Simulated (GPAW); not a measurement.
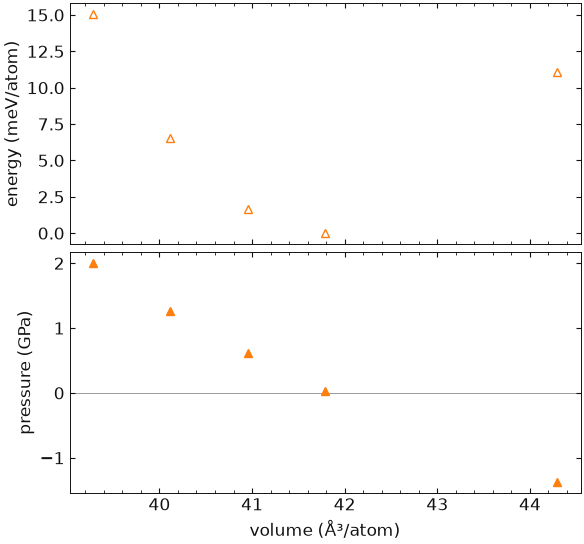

Plotted: energy and pressure against volume for PbI₂, space group P-3m1 (No. 164).

Cell as given: a = 4.555 Å, b = 4.555 Å, c = 6.977 Å, α = 90.00°, β = 90.00°, γ = 120.00°; 3 atoms.

Method: PAW DFT in plane waves, on a grid or in atomic orbitals, no spin polarisation; energies at scaled volumes of the given cell, shape and fractions fixed, counted from the fit's minimum, third-order Birch-Murnaghan fit (GPAW 26.7.0). Level: PBEsol.

k mesh 7×7×4; occupations Fermi–Dirac; smearing width 0.05 eV; potentials PAW data sets made by gpaw setup for the functional; wave cutoff 600 eV; program settings basis pw.

The points at volume 42.62 Å³/atom and 43.46 Å³/atom are left out of the plot. What values does the calculation give there?

```tsv
volume (Å³/atom)	energy (meV/atom)	pressure (GPa)
42.62	1.23	-0.49
43.46	5.02	-0.96
```

Note: spin-orbit coupling left out, heavy elements; shape and atomic fractions are frozen while scaling, which makes layered, chain and framework solids too stiff.

Run time: the PBEsol equation of state behind this (3 atoms in its input) took 1.7 min of wall time on 4 MPI ranks of Arm Neoverse V2. The host was shared with other jobs, which can slow a run.
